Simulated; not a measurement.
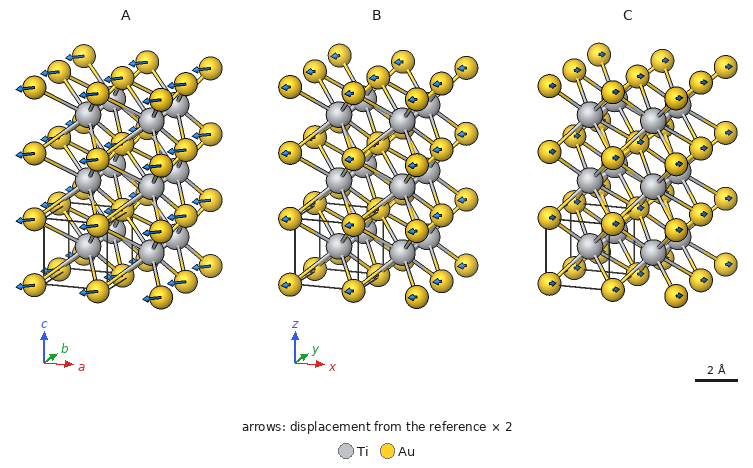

Frames of a one-coordinate scan of solid TiAu (Pm-3m). Style: ball-and-stick. Shown: the cell of the calculation, repeated 2 × 2 × 3 with one cell outlined, slightly off an axis. Blue arrows: displacements from the reference.

Computed with an electronic-structure code, DFT r2SCAN, scalar-relativistic, plane waves, PAW. Set-up: plane-wave cutoff 500 eV; k-point mesh 14 × 14 × 14; occupations gaussian; smearing width 0.15 eV; no spin polarisation. Energies (free energies at the smearing named) are counted from the cell as listed in its source, which wasn't relaxed.

**Which coordinate changes from frame to frame?**

The whole Au sublattice is shifted rigidly, along Cartesian [1 1 0], all else fixed. In the frames the displacement is −0.50 Å (A), −0.25 Å (B), 0.1875 Å (C). Their energies are 425 meV/cell, 88 meV/cell, 48 meV/cell.

Time and hardware: 9 of the runs behind this (r2SCAN single point; inputs of 2 atoms) took 11 to 71 s of wall time each (median 51 s), on one thread of Arm Neoverse V2. The hosts were shared with other jobs. The program was a development build.
